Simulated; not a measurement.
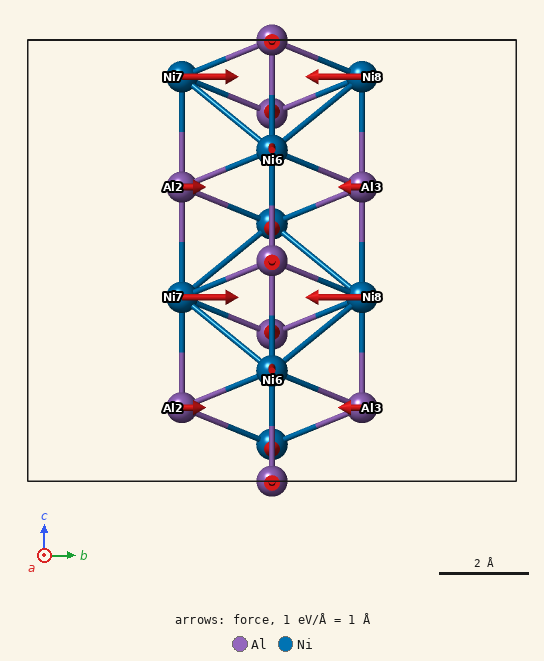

Starting geometry of a wire of composition AlNi with the computed forces as red arrows. Style: ball-and-stick. Shown: the 2 repeat of the cell, with the vacuum cut short, along the a axis.

Case: wire along [1 1 1], 8 atoms a period.

Computed with an electronic-structure code, DFT PBE, scalar-relativistic, plane waves, PAW.

Input
```yaml
crystal:
  lattice:
    - [11.4, 0.0, 0.0]
    - [0.0, 13.4, 0.0]
    - [0.0, 0.0, 5.0109676715]
  atoms:
    - { symbol: Al, position: [0.603604948, 0.5, 0.0] }
    - { symbol: Al, position: [0.5, 0.3473344041, 0.3333333333] }
    - { symbol: Al, position: [0.5, 0.6526655959, 0.3333333333] }
    - { symbol: Al, position: [0.396395052, 0.5, 0.6666666667] }
    - { symbol: Ni, position: [0.396395052, 0.5, 0.1666666667] }
    - { symbol: Ni, position: [0.603604948, 0.5, 0.5] }
    - { symbol: Ni, position: [0.5, 0.3473344041, 0.8333333333] }
    - { symbol: Ni, position: [0.5, 0.6526655959, 0.8333333333] }
basis:
  ecutwfc: 420
kpoints:
  mp_grid: { grid: [1, 1, 11] }
hamiltonian:
  xc: pbe
scf:
  occupations: { method: gaussian, width: 0.05 }
output:
  forces: true
  stress: true
  eigenvalues: true
  populations: true
  write_density: true
  write_potential: true
  elf: true
  volumetric_format: npy
relax:
  adjacent_minimum: "off"
  f_tol: 0.02
  max_steps: 45
  cell: { fix: [a, b, alpha, beta, gamma], stress_tol: 0.03 }
```

Run as
```bash
dft run input.yaml --threads 4 --pin off --max-ram 9216MiB --backend cpu --events-out ev --progress --plain --runs-dir out
```

Question: Is this structure relaxed? If not, where do the atoms go?

Answer: It isn't relaxed: the largest force vector, on Ni atoms, is 1.29 eV/Å. The final displacements follow the starting forces only in part (cosine between the two patterns 0.61). The largest moves relative to the structure's centre, 0.31 Å, are those of Ni7 and Ni8. By element the largest moves are Ni 0.31 Å, Al 0.21 Å. Along the periodic axis the drawn cell goes c 10.022 → 9.459 Å (−5.6 %). Among the contacts that change: Ni5–Ni7 2.893 → 2.513 Å, Ni5–Ni6 2.893 → 2.691 Å, Al1–Ni6 2.505 → 2.379 Å, Al1–Ni6 (another image) 2.505 → 2.400 Å. Bond angles that change, for instance: Ni6–Al1–Ni6 180.0° → 163.7°, Al1–Ni7–Al4 70.5° → 86.1°, Ni7–Al1–Ni8 109.5° → 93.9°. After 4 accepted moves (5 points after the start) the energy has fallen by 0.818 eV per cell of the calculation. Largest force component: 1.3 eV/Å at the start, 0.008 eV/Å at the end. At 1 point the geometry stayed and the basis and grid were re-selected for the new cell (energy shift of 2.0 meV per cell of the calculation at most each time). Cost: 21 s on 4 threads of Intel(R) Xeon(R) 6975P-C (Granite Rapids), with other jobs on the host, peak memory 1.3 GiB.

Limits of the set-up: the k-point mesh may be coarse for a cell with partly filled bands.
